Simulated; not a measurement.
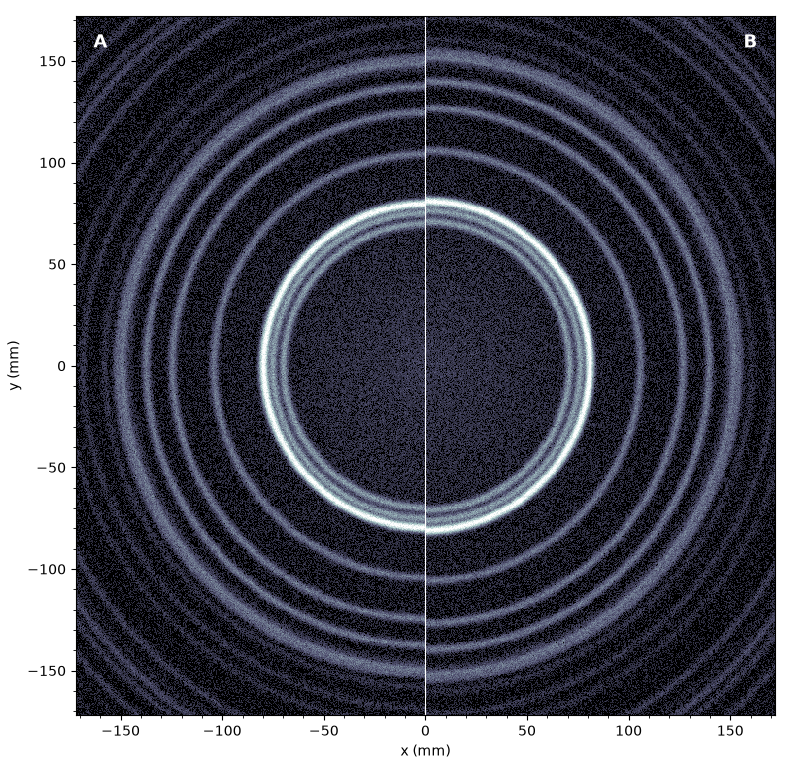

Simulated X-ray powder rings on a flat area detector normal to the beam: λ = 0.4133 Å, sample-to-detector distance 360 mm, axes in mm from the beam centre, for a fine-grained powder without texture. Kinematic intensities with B = 0.8 Å² for all atoms, without absorption; brightness goes as intensity to the power 0.4, clipped at the top, with counting noise. Reflections closer than the ring width show as one ring. The left and right halves show two different samples, each scaled to its strongest ring.

Both are Co in P6_3/mmc, with cells of different size. Origins: A, the end point of a relaxation with DFT, PBE, plane waves (420 eV) with PAW, scalar-relativistic; B, coordinates from a relaxation with DFT, PBEsol, plane waves (420 eV) with PAW, scalar-relativistic.

> Which half has the larger cell, and by how much?

Half A: the volume of B is 4.6 % smaller than that of A, and a larger cell draws the rings inwards on average.
A: a = 2.494 Å, b = 2.494 Å, c = 4.028 Å, α = 90.00°, β = 90.00°, γ = 120.00°; 100 at 69.9 mm (d = 2.16 Å), 002 at 75.1 mm (d = 2.01 Å), 101 at 79.6 mm (d = 1.903 Å), 102 at 104.1 mm (d = 1.473 Å).
B: a = 2.454 Å, b = 2.454 Å, c = 3.968 Å, α = 90.00°, β = 90.00°, γ = 120.00°; 100 at 71.0 mm (d = 2.13 Å), 002 at 76.2 mm (d = 1.984 Å), 101 at 80.9 mm (d = 1.873 Å), 102 at 105.9 mm (d = 1.450 Å).

Wall-clock times with 2 atoms in the input: PBE relaxation, 2 min; PBEsol relaxation, 2.7 min. They ran on one thread (processor not recorded). Each time covers all that its run computed. The program was a development build.
